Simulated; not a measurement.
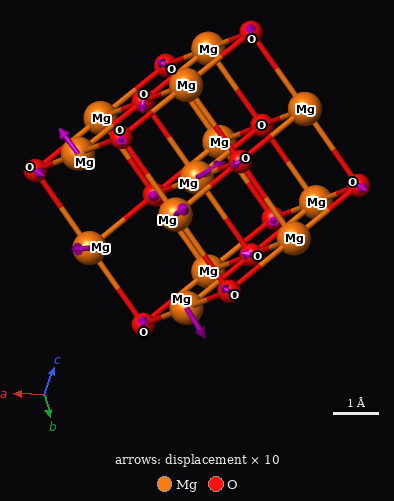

A relaxation of a defect cell of composition Mg16O15 (cell charge +1). The starting structure is drawn; purple arrows show the displacements, magnified 10 times.

The picture is a ball-and-stick view of the atoms within 4.2 Å of the atom that moves most (axes of the cell of the calculation), seen from a free direction.

Atoms near the defect were shaken at random by about 0.03 Å in each direction, so part of the fall in energy undoes that.

Theory: DFT PBE, scalar-relativistic, plane waves, PAW.

Input
```yaml
crystal:
  lattice:
    - [-4.2535896552, -4.2535896552, 4.2535896552]
    - [4.2535896552, 4.2535896552, 4.2535896552]
    - [-4.2535896552, 4.2535896552, -4.2535896552]
  atoms:
    - { symbol: Mg, position: [0.7486170401, 0.4999652018, 0.7492475542], spin: 0.167 }
    - { symbol: Mg, position: [0.0004126043, 0.5008572877, 0.50041784] }
    - { symbol: Mg, position: [0.7504058487, 0.750775451, 0.5003919653] }
    - { symbol: Mg, position: [0.2535052589, 0.5036753218, 0.2546457003], spin: 0.167 }
    - { symbol: Mg, position: [-0.0001560731, 0.7542464737, 0.252531747], spin: 0.167 }
    - { symbol: Mg, position: [0.7503337189, 0.0007559225, 0.2503664119] }
    - { symbol: Mg, position: [0.5003070784, 0.5007294849, 0.0003393725] }
    - { symbol: Mg, position: [0.254348741, 0.7566467096, 0.0013073303], spin: 0.167 }
    - { symbol: Mg, position: [0.0004266302, 0.0008620798, 0.000350817] }
    - { symbol: Mg, position: [0.7512532228, 0.2502806193, 0.0021214139], spin: 0.167 }
    - { symbol: Mg, position: [0.50044073, 0.7508131808, 0.7504193088] }
    - { symbol: Mg, position: [0.2504215005, 0.0007948441, 0.7503061623] }
    - { symbol: Mg, position: [-0.0019403694, 0.2471790337, 0.7457310399], spin: 0.167 }
    - { symbol: Mg, position: [0.500375655, 0.0008327472, 0.5004286778] }
    - { symbol: Mg, position: [0.2503587887, 0.2508066801, 0.5002723577] }
    - { symbol: Mg, position: [0.5004208285, 0.2508630891, 0.2504617842] }
    - { symbol: O, position: [0.2509840398, 0.5007154517, 0.7497029955] }
    - { symbol: O, position: [0.0003698663, 0.7513397081, 0.7497131223] }
    - { symbol: O, position: [0.5003739699, 0.5006841705, 0.5003446269] }
    - { symbol: O, position: [0.2509790537, 0.7513674267, 0.5015855916] }
    - { symbol: O, position: [0.0003600858, 0.0006929657, 0.5003206879] }
    - { symbol: O, position: [0.7497379162, 0.5007147615, 0.25096239] }
    - { symbol: O, position: [0.501618218, 0.751339053, 0.2509606987] }
    - { symbol: O, position: [0.2509939398, 0.0020093514, 0.2509760482] }
    - { symbol: O, position: [0.0003629259, 0.2500953869, 0.2509528583] }
    - { symbol: O, position: [0.749735283, 0.7513296827, 0.000330963] }
    - { symbol: O, position: [0.5004111564, 0.0007470184, 0.0003221465] }
    - { symbol: O, position: [0.2509740805, 0.2501242625, 0.0003198412] }
    - { symbol: O, position: [0.7497319788, -0.0005604637, 0.7497136608] }
    - { symbol: O, position: [0.499139693, 0.2500863919, 0.7497344065] }
    - { symbol: O, position: [0.7497216702, 0.2500915044, 0.499068957] }
  host:
    lattice:
      - [0.0, 2.1267948276, 2.1267948276]
      - [2.1267948276, 0.0, 2.1267948276]
      - [2.1267948276, 2.1267948276, 0.0]
    atoms:
      - { symbol: Mg, position: [0.0, 0.0, 0.0] }
      - { symbol: O, position: [0.5, 0.5, 0.5] }
total_charge: 1
basis:
  ecutwfc: 420
  xc_grid: 2
kpoints:
  mp_grid: { grid: [2, 2, 2], shift: [0.5, 0.5, 0.5] }
hamiltonian:
  xc: pbe
scf:
  occupations: { method: gaussian, width: 0.02 }
  lower_state_search: "off"
output:
  forces: true
  stress: false
  eigenvalues: true
  populations: true
  charged_corrections:
    defect_position: [0.0, 0.5, 0.0]
    epsilon: [[11.1919, 0.0, 0.0], [0.0, 11.1919, 0.0], [0.0, 0.0, 11.1919]]
  write_density: true
  write_potential: true
  elf: true
  volumetric_format: npy
magnetization:
  spin_polarized: true
relax:
  adjacent_minimum: "off"
  f_tol: 0.03
  max_steps: 40
```

Run as
```bash
dft run input.yaml --threads 8 --pin off --max-ram 16384MiB --backend cpu --events-out ev --progress --plain --runs-dir out
```

What happened in the run?

Answer. After 2 accepted moves (3 points after the start) the energy has fallen by 0.383 eV per cell of the calculation. Largest force component: 1.4 eV/Å at the start, 0.0035 eV/Å at the end. 1 step only repeated the SCF at the same geometry. Mg10 moves most: 0.085 Å roughly along [−1 −1 0]. By element the largest moves are Mg 0.085 Å, O 0.030 Å. The cell stays as it was. Among the contacts that change: Mg10–O27 2.121 → 2.036 Å, Mg13–O28 2.146 → 2.115 Å, Mg10–O30 2.145 → 2.115 Å, Mg4–O25 2.140 → 2.115 Å. Among the angles between lasting bonds that change: O25–Mg10–O30 179.9° → 174.3°, O22–Mg10–O29 179.3° → 174.3°, Mg4–O20–Mg5 90.9° → 95.7°. Cost: 38 s on 8 threads of Arm Neoverse V2 (shared host), peak memory 1.8 GiB.

Limits of the set-up: the periodic images lie only 7.4 Å apart, so the values are limited by the cell's size; the cell is charged, on a uniform background, and energies carry no finite-size correction.
